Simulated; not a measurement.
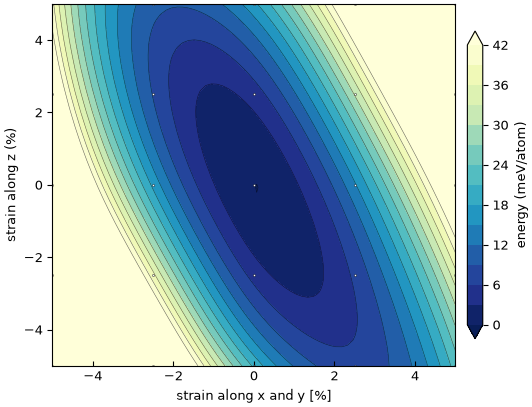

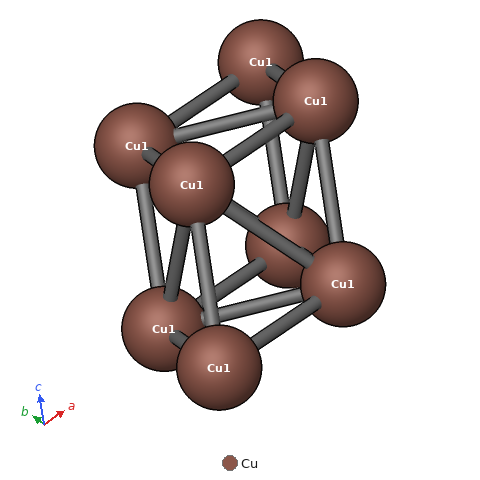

Energy landscape of Cu (Fm-3m, No. 225; 1 atom in the cell). The cell is strained homogeneously, by one strain along x and y and another along z, with fractional coordinates fixed (x, y and z along the cube axes). First axis: strain along x and y. Second axis: strain along z. The grid has 5 × 5 points. Points are written as (first, second). All energies are given in meV/atom relative to the lowest grid point. Computed with an electronic-structure code, DFT PBEsol, scalar-relativistic, plane waves, PAW. Settings: cutoff 420 eV, k-mesh 28×28×28, gaussian smearing 0.15 eV, no spin polarisation.

In the figure: filled contours, dots at the grid points, one colour for all values above the top of the scale. Between grid points the surface is interpolated. The second picture is the structure at the lowest point

Where are the wells?

The lowest grid point is at (0.0 %, 0.0 %). It is the only kind of minimum in the scanned range. The highest grid point, (−5.0 %, −5.0 %), lies 164 meV/atom above the lowest. Round the minimum the valley is strongly tilted: raising strain along x and y shifts the best value of strain along z downwards (coupling k₁₂/√(k₁₁k₂₂) about 0.7).
